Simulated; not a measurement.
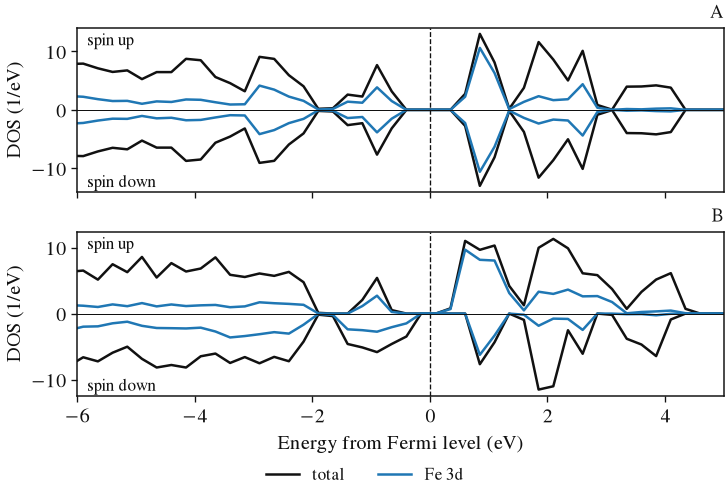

Spin-resolved densities of states of TiFe₂O₅, space group C2/c, 16 atoms in the cell, a database entry, rescaled, in two magnetic states on the same cell (spin down negative; each from its own Fermi level). Method: DFT with PBE, PAW plane waves, Ueff = 5.37 eV on Ti d; Ueff = 5.32 eV on O p, spin-polarised, 4×4×3 k mesh, 420 eV cutoff, Fermi-Dirac smearing of 0.1 eV.

Q: Which panel is which state: ferrimagnetic and antiferromagnetic?

A: A is antiferromagnetic (net moment 0.0 μB, local moments 17.0 μB in all, gap 1.15 eV); B is ferrimagnetic (net moment 10.0 μB, local moments 18.2 μB in all, gap 0.76 eV). Unequal spin channels mark a net moment; equal ones mean that moments cancel or are absent.

Q: Which of these states is lowest in energy?

A: The antiferromagnetic one; the ferrimagnetic state lies 27 meV an atom higher. Other orders weren't compared here.

The atoms aren't at rest in this cell (largest force 1.1 eV/Å), so the relaxed material can differ.

Timing: of two timed runs behind this (inputs of 16 atoms), the shorter took 1.8 min of wall time and the longer 2.1 min, on 2 threads (processor not recorded). The program was a development build.
